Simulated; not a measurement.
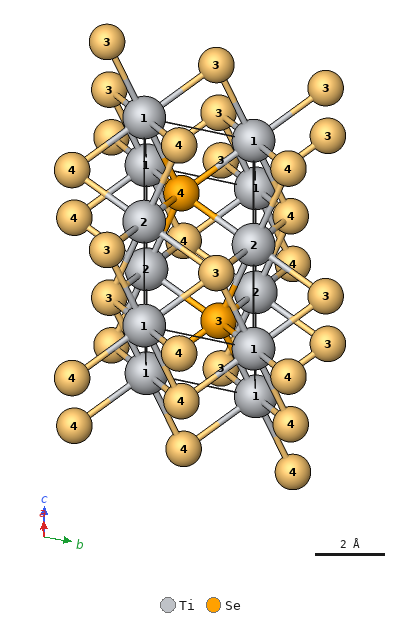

*The structure as given in the input (ball-and-stick view of the cell of the calculation, seen at an oblique angle; neighbours outside the cell are drawn fainter; atoms are numbered from 1 in the order of the input). An atom can appear more than once, as a periodic image.*

Near neighbours in the periodic cell (some may lie outside the picture): Ti has 6 Se at 2.66 Å; Se has 6 Ti at 2.66 Å.

**Run report: TiSe, single-point calculation**

The run: single-point calculation of TiSe (P6₃/mmc, 4 atoms in the cell). Method and program: DFT r2SCAN, scalar-relativistic, plane waves, PAW, spin-polarised.

The structure derives from an entry of the Crystallography Open Database. It belongs to a series of runs on one base structure; here: equal strain along all axes, cell held, atoms relaxed: +1.5 %. Figures and captions count atoms from 1; the log counts them from 0 in places.

**Input**
```yaml
crystal:
  lattice:
    - [3.6384589016, 0.0, 0.0]
    - [-1.8192294508, 3.1509978394, 0.0]
    - [0.0, 0.0, 6.5549103779]
  atoms:
    - { symbol: Ti, position: [0.0, 0.0, 0.0], spin: 0.88 }
    - { symbol: Ti, position: [0.0, 0.0, 0.5], spin: 0.88 }
    - { symbol: Se, position: [0.3333333333, 0.6666666667, 0.25] }
    - { symbol: Se, position: [0.6666666667, 0.3333333333, 0.75] }
basis:
  ecutwfc: 500
kpoints:
  mp_grid: { grid: [18, 18, 8] }
hamiltonian:
  xc: r2scan
scf:
  occupations: { method: gaussian, width: 0.1 }
output:
  forces: true
  stress: true
  eigenvalues: true
  populations: true
magnetization:
  spin_polarized: true
```

Command:
```bash
dft run input.yaml --threads 1 --pin off --max-ram 2560MiB --backend cpu --events-out ev --progress --plain --runs-dir out
```

**The program's output**
```
Engine: dft, aarch64-unknown-linux-gnu
Pseudopotentials: kind: paw
Pseudopotential: Ti, paw, valence charge 12, recommended cutoff 500 eV (meta_gga), Ti.paw
Pseudopotential: Se, paw, valence charge 16, recommended cutoff 500 eV (meta_gga), Se.paw
Functional definition: r2SCAN
  parameter k0 = 0.174
  parameter k1 = 0.065
  parameter a1 = 4.9479
  exchange = r2scan_x(k0 = k0, k1 = k1, a1 = a1)
  correlation = r2scan_c
Crystal: 4 atoms, lattice volume = 75.151 Å³
Basis set: ecut = 500 eV, 1919 PW (Γ), exchange–correlation on 108×108×192 points (64 copies of the dense FFT grid, shifted against one another)
Bands: 35, of which v1, the nominal top of the filled ones, is band 28 counted from 1 (27 counted from 0)
Symmetry: 24 space group operations
Space group: P63/mmc (ITA 194), of the structure as read, at distance tolerance 4.2e-5 Å
Magnetic group: BNS 194.263 (UNI 1493), of the structure as read, at distance tolerance 4.2e-5 Å
k-points: 185 of 2592
Non-local potential: Ti, projectors of the file, l = 0: 3, l = 1: 2, l = 2: 3, l = 3: 1
Non-local potential: Se, projectors of the file, l = 0: 2, l = 1: 2, l = 2: 3, l = 3: 1
PAW form: soft (Blöchl's): semilocal exchange-correlation on the pseudo side does not see the compensation charge
PAW frozen core: Ti, regenerated for the run's functional (the file was generated under x = pbe(κ = 0.804, μ = 0.2195149727645171), c = pbe(β = 0.06672455060314922))
PAW frozen core: Se, regenerated for the run's functional (the file was generated under x = pbe(κ = 0.804, μ = 0.2195149727645171), c = pbe(β = 0.06672455060314922))
PAW one-centre angular grid: Ti, 590 points (default); XC on 160 Gauss nodes
PAW one-centre angular grid: Se, 590 points (default); XC on 160 Gauss nodes
Initial density: superposition of atomic densities (chi_scale 0.1, normalization cell, long waves kept (reshape's long-wave potential 0.00 eV rms))
Starting moments: Σ|m| = 1.76 μB on 2 of 4 sites
Initial wavefunctions: pseudopotential atomic-orbital guess
Functional: x = r2scan, c = r2scan; τ floored in thin density (d = 2e-4 eV/Å³)
SCF iter   1: F=—  HF=-15968.876554 eV  |F-HF|=—  |Δ(HF+E_count)|=         —  Δρ=3.40e-2 (↑3.40e-2 ↓3.21e-2)  dr2=4.74e0  dr2_τ=2.10e-2  dr2_m=2.99e-2  M=1.613 μB ∫|m|=1.773 μB  β_m=1.00  ethr=3.10e-3  ⟨swp⟩=5.3  Hψ=41394  notcnv=0
Mixer restart at iter 1: flushing history
preconditioner: auto → Kerker (q_TF=auto, 2.598 Å⁻¹)  [metal: Δε(μ)=0.002 eV  Ē_g=7.329 eV  σ=0.100 eV  W_gap=0.01  n_scr=22 (ndim 8)  ℏωp=19.2 eV  f_vac=0.000  D(μ)=3.96/eV (n_scr^D=36)]
spin=Collinear: Kerker preconditioning applied to the charge; magnetization (m = ρ↑ − ρ↓) channel mixes plain (no charge-response kernel on spin).
SCF iter   2: F=—  HF=-15969.756100 eV  |F-HF|=—  |Δ(HF+E_count)|=   8.80e-1  Δρ=2.29e-2 (↑2.29e-2 ↓2.03e-2)  dr2=2.04e0  dr2_τ=5.26e-3  dr2_m=1.36e-2  M=1.762 μB ∫|m|=1.923 μB  β_m=0.65  ethr=3.10e-3  ⟨swp⟩=2.1  Hψ=19518  notcnv=0  defer=404  κ⁻¹=1.0e0(r=1)
SCF iter   3: F=—  HF=-15969.813061 eV  |F-HF|=—  |Δ(HF+E_count)|=   5.70e-2  Δρ=9.29e-3 (↑8.60e-3 ↓9.29e-3)  dr2=1.95e-1  dr2_τ=1.36e-3  dr2_m=4.40e-3  M=2.034 μB ∫|m|=2.212 μB  β_m=1.00  ethr=3.10e-3  ⟨swp⟩=3.1  Hψ=21095  notcnv=0  defer=404  κ⁻¹=1.4e-2(r=2)
SCF iter   4: F=—  HF=-15969.784012 eV  |F-HF|=—  |Δ(HF+E_count)|=         —  Δρ=7.84e-3 (↑5.30e-3 ↓7.84e-3)  dr2=5.92e-2  dr2_τ=1.26e-3  dr2_m=9.36e-3  M=2.310 μB ∫|m|=2.464 μB  β_m=1.00  ethr=3.47e-4  ⟨swp⟩=2.3  Hψ=19895  notcnv=0  defer=409
Mixer restart at iter 4: flushing history
SCF iter   5: F=—  HF=-15969.811314 eV  |F-HF|=—  |Δ(HF+E_count)|=   2.73e-2  Δρ=4.95e-3 (↑3.92e-3 ↓4.95e-3)  dr2=3.61e-2  dr2_τ=4.46e-4  dr2_m=1.90e-3  M=2.391 μB ∫|m|=2.546 μB  β_m=1.00  ethr=1.06e-4  ⟨swp⟩=2.0  Hψ=15814  notcnv=0  defer=409  κ⁻¹=1.0e0(r=1)
SCF iter   6: F=—  HF=-15969.831899 eV  |F-HF|=—  |Δ(HF+E_count)|=   2.06e-2  Δρ=1.88e-3 (↑1.88e-3 ↓1.81e-3)  dr2=9.35e-3  dr2_τ=3.96e-5  dr2_m=3.09e-4  M=2.495 μB ∫|m|=2.658 μB  β_m=1.00  ethr=6.44e-5  ⟨swp⟩=2.1  Hψ=21076  notcnv=0  defer=409  κ⁻¹=2.1e-2(r=2)
SCF iter   7: F=—  HF=-15969.838896 eV  |F-HF|=—  |Δ(HF+E_count)|=   7.00e-3  Δρ=1.13e-3 (↑9.77e-4 ↓1.13e-3)  dr2=1.65e-3  dr2_τ=3.46e-5  dr2_m=4.55e-4  M=2.442 μB ∫|m|=2.596 μB  β_m=1.00  ethr=1.67e-5  ⟨swp⟩=2.5  Hψ=20699  notcnv=0  defer=409  κ⁻¹=6.5e-3(r=3)
SCF iter   8: F=—  HF=-15969.839538 eV  |F-HF|=—  |Δ(HF+E_count)|=   6.42e-4  Δρ=6.07e-4 (↑6.07e-4 ↓6.06e-4)  dr2=9.22e-4  dr2_τ=7.05e-6  dr2_m=6.95e-5  M=2.399 μB ∫|m|=2.549 μB  β_m=1.00  ethr=2.95e-6  ⟨swp⟩=2.0  Hψ=18019  notcnv=0  defer=409  κ⁻¹=4.7e-3(r=4)
SCF iter   9: F=—  HF=-15969.839027 eV  |F-HF|=—  |Δ(HF+E_count)|=   5.10e-4  Δρ=3.66e-4 (↑3.66e-4 ↓3.52e-4)  dr2=1.66e-4  dr2_τ=1.92e-6  dr2_m=2.28e-5  M=2.375 μB ∫|m|=2.525 μB  β_m=1.00  ethr=1.65e-6  ⟨swp⟩=2.0  Hψ=23364  notcnv=0  defer=409  κ⁻¹=3.6e-4(r=5)
SCF iter  10: F=—  HF=-15969.839407 eV  |F-HF|=—  |Δ(HF+E_count)|=   3.80e-4  Δρ=3.83e-4 (↑3.83e-4 ↓2.54e-4)  dr2=6.37e-5  dr2_τ=3.01e-6  dr2_m=5.47e-5  M=2.389 μB ∫|m|=2.539 μB  β_m=1.00  ethr=2.97e-7  ⟨swp⟩=2.0  Hψ=23789  notcnv=0  defer=409  κ⁻¹=2.1e-4(r=6)
SCF iter  11: F=—  HF=-15969.839526 eV  |F-HF|=—  |Δ(HF+E_count)|=   1.19e-4  Δρ=1.50e-4 (↑1.50e-4 ↓8.71e-5)  dr2=1.86e-5  dr2_τ=4.13e-7  dr2_m=5.56e-6  M=2.406 μB ∫|m|=2.556 μB  β_m=1.00  ethr=1.14e-7  ⟨swp⟩=2.0  Hψ=23465  notcnv=0  defer=409  κ⁻¹=1.2e-4(r=7)
SCF iter  12: F=—  HF=-15969.839512 eV  |F-HF|=—  |Δ(HF+E_count)|=   1.47e-5  Δρ=4.94e-5 (↑4.94e-5 ↓4.66e-5)  dr2=3.20e-6  dr2_τ=5.78e-8  dr2_m=1.47e-7  M=2.409 μB ∫|m|=2.559 μB  β_m=1.00  ethr=3.32e-8  ⟨swp⟩=2.3  Hψ=22270  notcnv=0  defer=408  κ⁻¹=2.1e-5(r=8)
SCF iter  13: F=—  HF=-15969.839512 eV  |F-HF|=—  |Δ(HF+E_count)|=   4.61e-8  Δρ=4.14e-5 (↑4.14e-5 ↓2.80e-5)  dr2=8.37e-7  dr2_τ=4.07e-8  dr2_m=4.71e-7  M=2.406 μB ∫|m|=2.557 μB  β_m=1.00  ethr=5.72e-9  ⟨swp⟩=2.0  Hψ=23460  notcnv=0  defer=408  κ⁻¹=8.8e-6(r=8)
SCF iter  14: F=—  HF=-15969.839512 eV  |F-HF|=—  |Δ(HF+E_count)|=   4.89e-7  Δρ=1.65e-5 (↑1.65e-5 ↓1.03e-5)  dr2=1.82e-7  dr2_τ=5.92e-9  dr2_m=5.75e-8  M=2.405 μB ∫|m|=2.556 μB  β_m=1.00  ethr=1.49e-9  ⟨swp⟩=2.0  Hψ=23510  notcnv=0  defer=408  κ⁻¹=9.2e-6(r=8)
SCF iter  15: F=—  HF=-15969.839512 eV  |F-HF|=—  |Δ(HF+E_count)|=   2.02e-7  Δρ=7.41e-6 (↑7.41e-6 ↓5.72e-6)  dr2=5.78e-8  dr2_τ=1.11e-9  dr2_m=8.02e-9  M=2.405 μB ∫|m|=2.556 μB  β_m=1.00  ethr=3.25e-10  ⟨swp⟩=2.0  Hψ=23430  notcnv=0  defer=408  κ⁻¹=4.5e-6(r=8)
SCF iter  16: F=—  HF=-15969.839512 eV  |F-HF|=—  |Δ(HF+E_count)|=   1.12e-7  Δρ=3.32e-6 (↑3.32e-6 ↓2.33e-6)  dr2=1.33e-8  dr2_τ=2.51e-10  dr2_m=8.33e-10  M=2.405 μB ∫|m|=2.556 μB  β_m=1.00  ethr=1.03e-10  ⟨swp⟩=2.0  Hψ=23453  notcnv=0  defer=408  κ⁻¹=2.7e-6(r=8)
SCF iter  17: F=—  HF=-15969.839512 eV  |F-HF|=—  |Δ(HF+E_count)|=   2.00e-7  Δρ=6.84e-6 (↑6.25e-6 ↓6.84e-6)  dr2=8.80e-9  dr2_τ=1.54e-9  dr2_m=2.68e-8  M=2.405 μB ∫|m|=2.555 μB  β_m=1.00  ethr=2.38e-11  ⟨swp⟩=5.1  Hψ=45689  notcnv=0  κ⁻¹=2.9e-6(r=8)
SCF iter  18: F=-15969.839512 eV  HF=-15969.839512 eV  |F-HF|=4.22e-9  |Δ(HF+E_count)|=   2.20e-7  Δρ=2.40e-6 (↑2.40e-6 ↓1.19e-6)  dr2=3.75e-9  dr2_τ=1.38e-10  dr2_m=1.43e-9  M=2.405 μB ∫|m|=2.555 μB  ethr=1.57e-11  ⟨swp⟩=3.6  Hψ=37900  notcnv=0
SCF 1 converged in 18 iterations: F = -15969.839512 eV  dr2 = 3.75e-9
  greatest PAW one-centre occupation: 1.002 electrons in one spin orbital (limit 2), on the Ti atom at site 0 (counted from 0), in its partial waves of l = 1
```

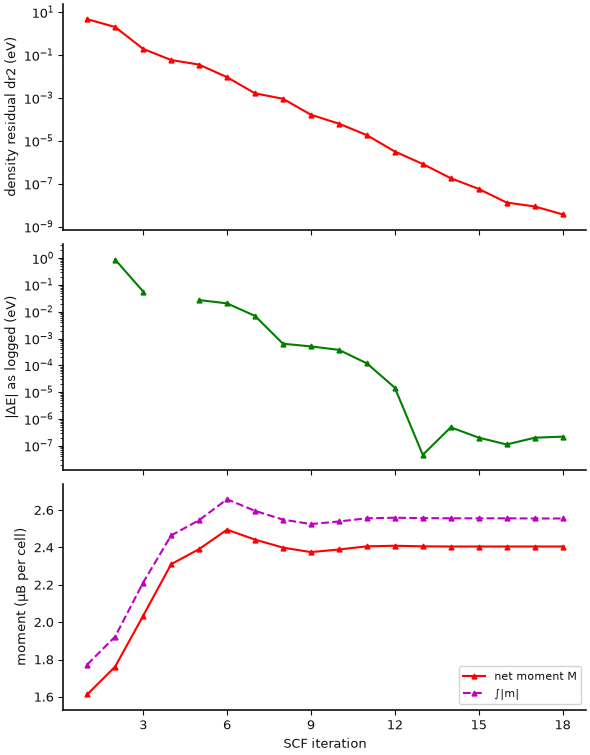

*Convergence of the self-consistent field: density residual dr2, size of the energy change and magnetic moment against the SCF iteration.*

The residual falls at every step. The net moment goes from 1.6 to 2.4 μB per cell.

```
this state was not tested for a lower state beside it, because the mixer in use, unlike msr1, does not test its closes by its own steps (another_mixer; see scf.mixing.algorithm and scf.lower_state_search)
SCF converged after 18 iterations
Magnetization: 2.4048 μB (29.2024 up, 26.7976 down)
Absolute magnetization: 2.5453 μB (∫|ρ↑−ρ↓|, with the PAW one-centre terms)
Spin contamination: 0.0557 ħ² per cell (⟨S²⟩ above its minimum at these occupations)
Per-site moments (μB) at R_I (Å): [(0.9561638175062263, 1.0990026960692425), (0.9561638175062273, 1.0990026960692423), (-0.02434860042478204, 1.0990026960692425), (-0.024348600424782114, 1.0990026960692423)]
Free energy (F): -15969.839512 eV
Harris-Foulkes:  -15969.839512 eV  (|F-HF|=4.22e-9)
Internal energy: -15969.823348 eV  (E = F + TS)
E sigma→0 (E₀):  -15969.831430 eV
Entropy (-TS):   -0.016164 eV (-4.041 meV/atom)
Fermi energy:    13.270031 eV
--- Per-component energies (eV) ---
  E_band       = -1035.365398
  E_kinetic    = 786.855530
  E_local      = -6030.916410  (includes V_loc(G=0)·N_el)
  E_nonlocal   = -1169.772163
  E_hartree    = 2890.318915
  E_xc         = -384.598541
  E_vxc        = -479.441573  (∫ρ·V_xc dr)
  E_paw        = -5966.864644  (= ΣΔE_a)
  E_vpaw       = 48.902823  (= ΣTr[D̂ρ^β])
  E_aug_tail   = -0.000222  (compensation charges beyond the density's cutoff)
  E_vtau       = 28.369431  (kinetic-family band-sum trace: ∫τ·v_τ [+ j·A + Jᵃ·Aᵃ] dr)
  E_ewald      = -6090.809358
  E_core_change = -4.036455  (= ΣΔE_core)
  E_smearing   = -0.016164  (= −TS)
  E_closure    = 0.000000  (closes the sum)
  Σ components = -15969.839512   (vs F -15969.839512, Δ=0.00e0)
--- Forces (eV/Å), atoms counted from 1 ---
  atom   1  Ti     0.00000000    -0.00000000     0.00000000
  atom   2  Ti     0.00000000    -0.00000000     0.00000000
  atom   3  Se     0.00000000    -0.00000000     0.00000000
  atom   4  Se     0.00000000     0.00000000     0.00000000
  max |Σ_I F_I| component: 1.16e-18 eV/Å
--- Stress (GPa, compression-positive) ---
       -2.672792       0.000000       0.000000
       -0.000000      -2.672792       0.000000
        0.000000       0.000000      -4.412235
  P = ⅓ Tr σ = -3.2526 GPa (-32.526 kbar)
--- Band table (eV; the first three rows and the last of 370) ---
  k-point 0 ↑: bands = ["-47.1033", "-47.0931", "-36.4803", "-36.4803", "-36.4800", "-36.4800", "-36.4754", "-36.4750", "-36.4594", "-36.4594", "-36.4592", "-36.4592", "-22.4064", "-22.4064", "-22.3927", "-22.3927", "-22.3319", "-22.1966", "-2.9129", "-1.7614", "5.4741", "9.1063", "9.1063", "10.3133", "11.2664", "11.2664", "11.4161", "12.1980", "12.1980", "12.5409", "12.5409", "13.6972", "13.6972", "14.9574", "16.0148"]
  k-point 1 ↑: bands = ["-47.1029", "-47.0935", "-36.4803", "-36.4803", "-36.4800", "-36.4800", "-36.4754", "-36.4750", "-36.4594", "-36.4594", "-36.4592", "-36.4592", "-22.4059", "-22.4059", "-22.3933", "-22.3933", "-22.3268", "-22.2019", "-2.8770", "-1.8168", "5.6073", "9.1528", "9.1528", "9.8678", "11.0559", "11.0559", "11.7257", "12.2274", "12.2274", "12.6768", "12.6768", "13.7743", "13.7743", "14.7478", "16.2547"]
  k-point 2 ↑: bands = ["-47.1018", "-47.0946", "-36.4802", "-36.4802", "-36.4801", "-36.4801", "-36.4753", "-36.4751", "-36.4594", "-36.4594", "-36.4592", "-36.4592", "-22.4044", "-22.4044", "-22.3947", "-22.3947", "-22.3122", "-22.2167", "-2.7725", "-1.9674", "5.9896", "9.0487", "9.2916", "9.2916", "10.6402", "10.6402", "12.2083", "12.3122", "12.3122", "12.7968", "12.7968", "14.0847", "14.0847", "14.2826", "16.2397"]
  k-point 184 ↓: bands = ["-45.9131", "-45.9131", "-36.4846", "-36.4846", "-36.4842", "-36.4842", "-36.4819", "-36.4819", "-36.4651", "-36.4651", "-36.4650", "-36.4650", "-21.2920", "-21.2920", "-21.1116", "-21.1116", "-21.1097", "-21.1097", "-1.3887", "-1.3887", "7.1706", "7.1706", "7.5206", "7.5206", "8.5112", "8.5112", "13.9243", "13.9243", "14.5192", "14.5192", "15.1273", "15.1273", "15.5604", "15.5604", "17.3084"]
--- Löwdin populations: 4 sites ---
  site symbol       q [e]    m [muB]
     0     Ti     11.4155     1.2465
     1     Ti     11.4155     1.2465
     2     Se     16.4567    -0.0717
     3     Se     16.4567    -0.0717
  spilling = 0.004563 (of n_electrons = 56.000000)
```

**File populations.tsv**
```
# site	symbol	l	j	q_up	q_dn
# orbitals = lowdin
# n_electrons = 56.000000
# spilling = 0.004563
0	Ti	0_3S	-	0.980104	0.980527
0	Ti	0_4S	-	0.255061	0.229512
0	Ti	1_3P	-	2.997853	2.997871
0	Ti	2_3D	-	2.097986	0.876610
1	Ti	0_3S	-	0.980104	0.980527
1	Ti	0_4S	-	0.255061	0.229512
1	Ti	1_3P	-	2.997853	2.997871
1	Ti	2_3D	-	2.097986	0.876610
2	Se	0_4S	-	0.864338	0.866495
2	Se	1_4P	-	2.328252	2.397831
2	Se	2_3D	-	4.999911	4.999887
3	Se	0_4S	-	0.864338	0.866495
3	Se	1_4P	-	2.328252	2.397831
3	Se	2_3D	-	4.999911	4.999887
```

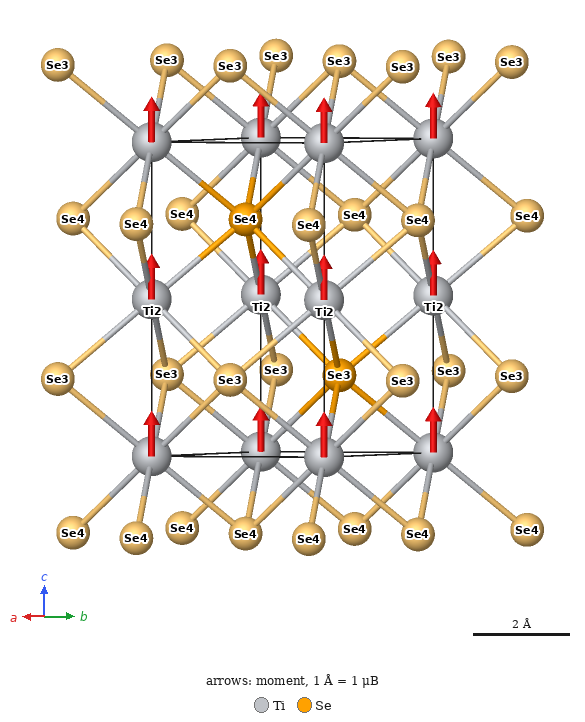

*Magnetic moments of the sites as red arrows (ball-and-stick view of the cell of the calculation, seen at an oblique angle; neighbours outside the cell are drawn fainter; atoms are numbered from 1 in the order of the input); small moments hardly show. The run is collinear, so the axis drawn is arbitrary.*

Site moments: Ti1, Ti2 (0.96 μB). They are counted near the atoms and needn't add up to the moment of the cell.

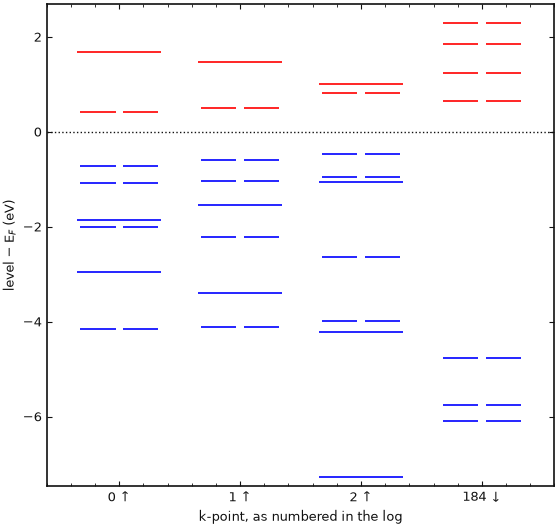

*Kohn–Sham levels near the Fermi level (dotted) at the few k-points that the log prints; levels within 0.02 eV of each other stand side by side.*

The system is metallic on the full mesh.

**Summary**

```json
{"quantity": "outcome", "value": "converged"}
{"quantity": "space group (tolerance 0.01 Å)", "value": "P6₃/mmc (194)"}
{"quantity": "electrons treated", "value": "56"}
{"quantity": "free energy", "value": "−15969.8395 eV"}
{"quantity": "Fermi energy", "value": "13.270 eV"}
{"quantity": "gap on the k-point mesh", "value": "none (metallic)"}
{"quantity": "net moment of the cell", "value": "2.40 μB"}
{"quantity": "integrated absolute moment", "value": "2.55 μB"}
{"quantity": "pressure", "value": "−3.25 GPa"}
{"quantity": "largest force (length of the vector)", "value": "under 0.001 eV/Å"}
{"quantity": "hardware", "value": "1 thread of Arm Neoverse V2, 24 GiB of memory available, shared host"}
{"quantity": "wall time", "value": "3.4 min"}
{"quantity": "peak memory", "value": "1.1 GiB"}
```

**Notes**

The electronic state found may not be the lowest one. Warnings of the run: no lower state was ruled out.
